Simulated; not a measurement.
## TiPt3: single-point calculation (part 1 of 2)

TiPt3 (slab, 12 atoms in the cell), computed with DFT PBE, scalar-relativistic, plane waves, PAW, no spin polarisation.

The structure derives from an entry of the Crystallography Open Database. Figures and captions count atoms from 1; the log counts them from 0 in places.

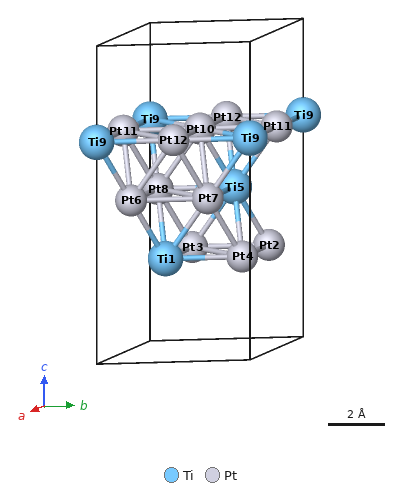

The structure as given in the input (ball-and-stick view of the cell of the calculation, with the vacuum cut short, seen slightly off an axis; atoms are numbered from 1 in the order of the input).

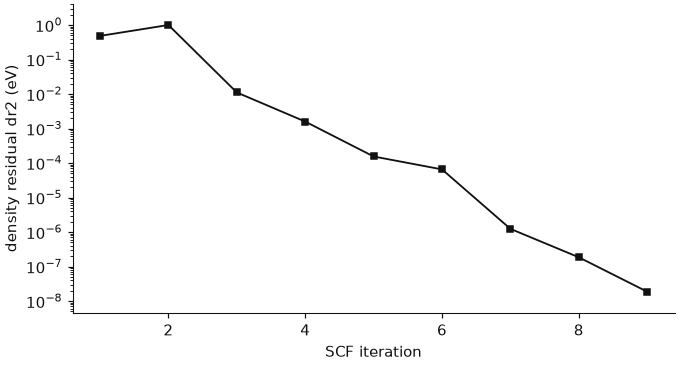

Convergence of the self-consistent field: density residual dr2 against the SCF iteration. The residual comes down, with one marked jump up, by a factor of about 2, at step 2.

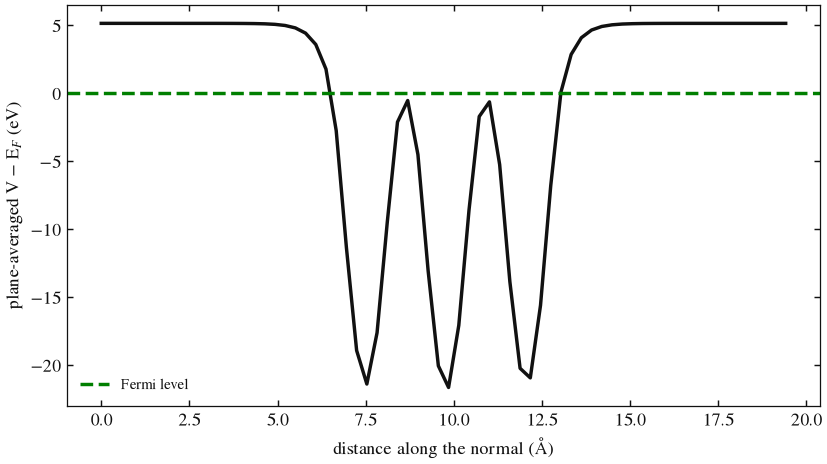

Plane average of the electrostatic potential energy of an electron across the cell, from the Fermi level. The vacuum level lies 5.13 eV above the Fermi level.

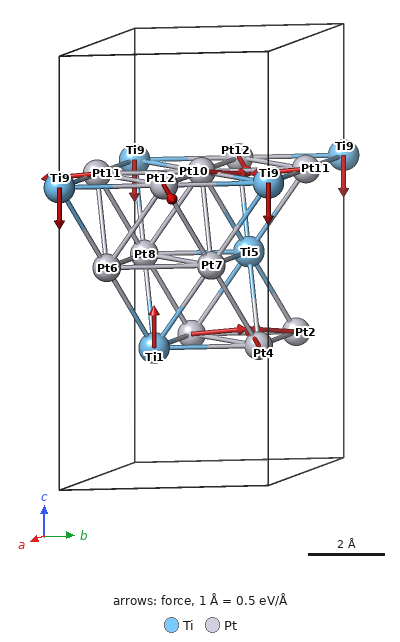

Forces on the atoms as red arrows (ball-and-stick view of the cell of the calculation, with the vacuum cut short, seen slightly off an axis; atoms are numbered from 1 in the order of the input). The largest act on Pt2, Pt3, Pt4, Pt10, Pt11, Pt12 (0.80 eV/Å); Ti1, Ti9 (0.57 eV/Å). The geometry is not a stationary point of this energy.

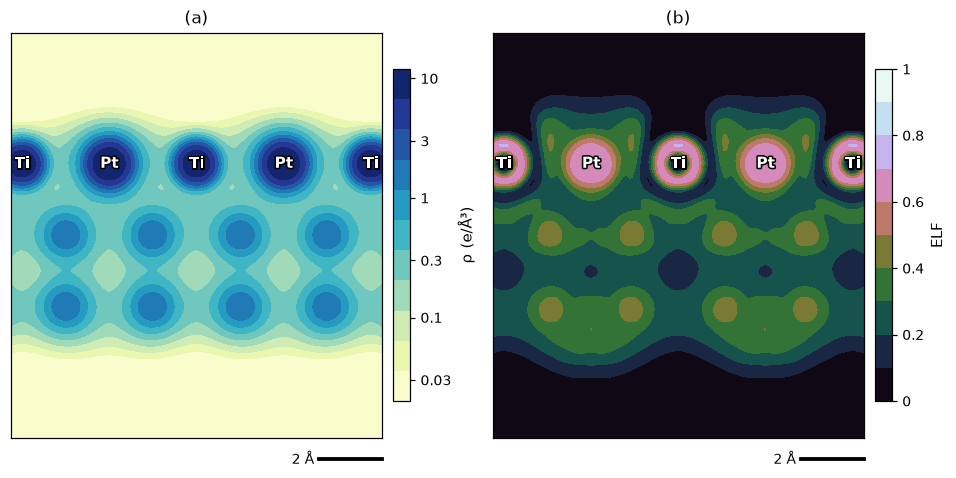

(a) valence charge density (pseudo); (b) ELF on the (100) plane of the calculation cell, a cut from vacuum to vacuum. Atoms in the plane: Ti and Pt. Ti–Pt (2.79 Å): the density is about 0.3 e/Å³ at the midpoint; the ELF is about 0.35 at the midpoint (no shared electron pair). The density dies away to nearly zero in the vacuum. The strong features right at Ti and Pt lie inside the PAW spheres (semicore, d or f shells) and say nothing about bonding. The fields are those of the smooth PAW valence density.

The input and output of the run follow.

### Input file
```yaml
crystal:
  lattice:
    - [5.5835757705, 0.0, 0.0]
    - [-2.7917878853, 4.8355184612, 0.0]
    - [0.0, 0.0, 19.558970526]
  atoms:
    - { symbol: Ti, position: [0.6666666667, 0.3333333333, 0.3834557647] }
    - { symbol: Pt, position: [0.1666666667, 0.8333333333, 0.3834557647] }
    - { symbol: Pt, position: [0.1666666667, 0.3333333333, 0.3834557647] }
    - { symbol: Pt, position: [0.6666666667, 0.8333333333, 0.3834557647] }
    - { symbol: Ti, position: [0.3333333333, 0.6666666667, 0.5] }
    - { symbol: Pt, position: [0.8333333333, 0.1666666667, 0.5] }
    - { symbol: Pt, position: [0.8333333333, 0.6666666667, 0.5] }
    - { symbol: Pt, position: [0.3333333333, 0.1666666667, 0.5] }
    - { symbol: Ti, position: [0.0, 0.0, 0.6165442353] }
    - { symbol: Pt, position: [0.5, 0.5, 0.6165442353] }
    - { symbol: Pt, position: [0.5, 0.0, 0.6165442353] }
    - { symbol: Pt, position: [0.0, 0.5, 0.6165442353] }
basis:
  ecutwfc: 420
kpoints:
  mp_grid: { grid: [9, 9, 1] }
hamiltonian:
  xc: pbe
scf:
  occupations: { method: gaussian, width: 0.1 }
output:
  forces: true
  stress: true
  eigenvalues: true
  write_density: true
  write_potential: true
  elf: true
  volumetric_format: npy
efield:
  axis: 3
  dipole_correction: true
```

Command:
```bash
dft run input.yaml --threads 2 --pin off --max-ram 5120MiB --backend cpu --events-out ev --progress --plain --runs-dir out
```

### The program's output
```
Engine: dft, x86_64-unknown-linux-gnu
Pseudopotentials: kind: paw
Pseudopotential: Ti, paw, valence charge 12, recommended cutoff 420 eV (normal), Ti.paw
Pseudopotential: Pt, paw, valence charge 18, recommended cutoff 420 eV (normal), Pt.paw
Functional definition: PBE
  parameter kappa = 0.804
  parameter beta = 0.06672455060314922
  exchange = pbe_x(kappa = kappa, mu = beta*pi^2/3)
  correlation = pbe_c(beta = beta)
Crystal: 12 atoms, lattice volume = 528.082 Å³
Basis set: ecut = 420 eV, 10337 PW (Γ), exchange–correlation on 80×80×270 points (8 copies of the dense FFT grid, shifted against one another)
Bands: 119, of which v1, the nominal top of the filled ones, is band 99 counted from 1 (98 counted from 0)
Symmetry: 6 space group operations
k-points: 12 of 81 (time reversal used)
Non-local potential: Ti, projectors of the file, l = 0: 3, l = 1: 2, l = 2: 3, l = 3: 1
Non-local potential: Pt, projectors of the file, l = 0: 3, l = 1: 2, l = 2: 2, l = 3: 1
PAW form: soft (Blöchl's): semilocal exchange-correlation on the pseudo side does not see the compensation charge
PAW one-centre angular grid: Ti, 590 points (default); XC on 64 Gauss nodes
PAW one-centre angular grid: Pt, 590 points (default); XC on 64 Gauss nodes
Initial density: superposition of atomic densities (neutral atoms: chi_scale 0, normalization atom), corrected by the library's trained network
Initial wavefunctions: pseudopotential atomic-orbital guess
Functional: x = pbe(κ = 0.804, μ = 0.2195149727645171), c = pbe(β = 0.06672455060314922)
```

A run of the PBE single point behind this (12 atoms in its input) needed 65 s (wall time) on 2 threads of Arm Neoverse V1, with a peak memory of 1.3 GiB. The host was shared with other jobs. The program was a development build.
